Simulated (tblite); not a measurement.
System: NiPSe₃, space group C2/m (No. 12).

Input of the run:
```
import json
import numpy as np
from ase import Atoms
from ase.units import Bohr, Hartree, GPa, kB
from tblite.interface import Calculator

atoms = Atoms(['Se', 'Se', 'Se', 'Se', 'Se', 'Se', 'Ni', 'Ni', 'P', 'P'],
    cell=[[3.0801810000, -5.3383960000, 0.0000000000],
     [3.0801810000, 5.3383960000, 0.0000000000],
     [-2.0475230000, 0.0000000000, 6.6230390000]],
    scaled_positions=[[0.4355460000, 0.0772440000, 0.2310480000],
     [0.0772440000, 0.4355460000, 0.2310480000],
     [0.5644540000, 0.9227560000, 0.7689520000],
     [0.9227560000, 0.5644540000, 0.7689520000],
     [0.7184500000, 0.7184500000, 0.2311490000],
     [0.2815500000, 0.2815500000, 0.7688510000],
     [0.6666490000, 0.3333510000, 0.0000000000],
     [0.3333510000, 0.6666490000, 0.0000000000],
     [0.0564130000, 0.0564130000, 0.1692040000],
     [0.9435870000, 0.9435870000, 0.8307960000]],
    pbc=True)
n = len(atoms)
atoms = atoms.repeat((2, 2, 2))
calc = Calculator("GFN1-xTB", atoms.numbers, atoms.positions / Bohr, charge=0, uhf=16,
                  lattice=atoms.cell[:] / Bohr, periodic=atoms.pbc)
calc.set("accuracy", 1.0)
calc.set("temperature", 580.2 * kB / Hartree)
calc.set("max-iter", 150)
calc.set("mixer-damping", 0.1)
calc.add("spin-polarization", 1.0)
res = calc.singlepoint()
energy = res.get("energy") * Hartree
forces = -res.get("gradient") * Hartree / Bohr
stress = res.get("virial") * Hartree / atoms.get_volume() / GPa
levels, occ = np.atleast_2d(res.get("orbital-energies")) * Hartree, np.atleast_2d(res.get("orbital-occupations"))
print(f"energy per atom {energy / len(atoms):.6f} eV, pressure {-np.trace(stress) / 3:.3f} GPa")
for s, f, c in zip(atoms.symbols[:n], forces, res.get("charges")):
    print(f"{s:2s} force {f[0]:10.5f} {f[1]:10.5f} {f[2]:10.5f} eV/A  charge {c:8.4f}")
json.dump(dict(energy=energy, forces=forces.tolist(), stress=stress.tolist(), charges=res.get("charges").tolist(),
               levels=levels.tolist(), occupations=occ.tolist()), open("results.json", "w"))
```

Launched with:
```bash
python run.py
```

Computed with tblite 0.8.0: tight-binding or semiempirical theory, collinear spins; energies at scaled volumes of the given cell, shape and fractions fixed, counted from the fit's minimum, third-order Birch-Murnaghan fit. Level: GFN1-xTB, collinear spin.

```
          setting                                   value
           k mesh                                   1×1×1
      occupations                             Fermi–Dirac
   smearing width                                 0.05 eV
       potentials  the method's own minimal valence basis
fixed cell moment                                    2 μB
 program settings                         supercell 2,2,2
```

Describe the result: the energy against volume. The volume takes the values 20.47, 20.91, 21.35, 21.78, 22.22, 22.65, 23.09 Å³/atom.

A third-order Birch–Murnaghan fit gives V0 = 20.97 Å³/atom, B0 = 74.5 GPa and B′ = 3.8. The energy is 2.87 meV/atom at volume 20.47 Å³/atom and 42.51 meV/atom at 23.09 Å³/atom; the lowest computed point is at volume 20.91 Å³/atom (0.04 meV/atom).

```tsv
volume (Å³/atom)	energy (meV/atom)
20.47	2.87
20.91	0.04
21.35	1.49
21.78	6.80
22.22	15.62
22.65	27.62
23.09	42.51
```

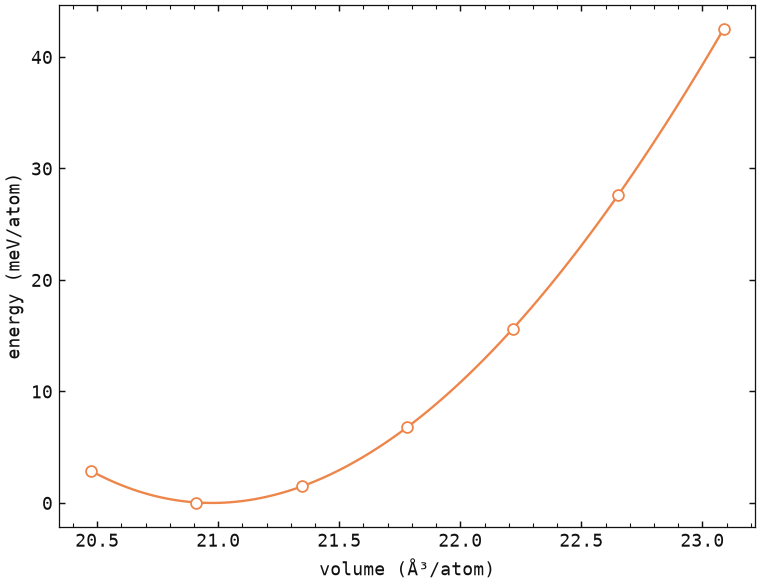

Keep in mind: gamma point supercell; shape and atomic fractions are frozen while scaling, which makes layered, chain and framework solids too stiff.

Cost: 8 timed runs behind this took 9.1 to 69 s of wall time each (median 9.8 s), on one thread of Arm Neoverse V1. The hosts were shared, so the times are rough.
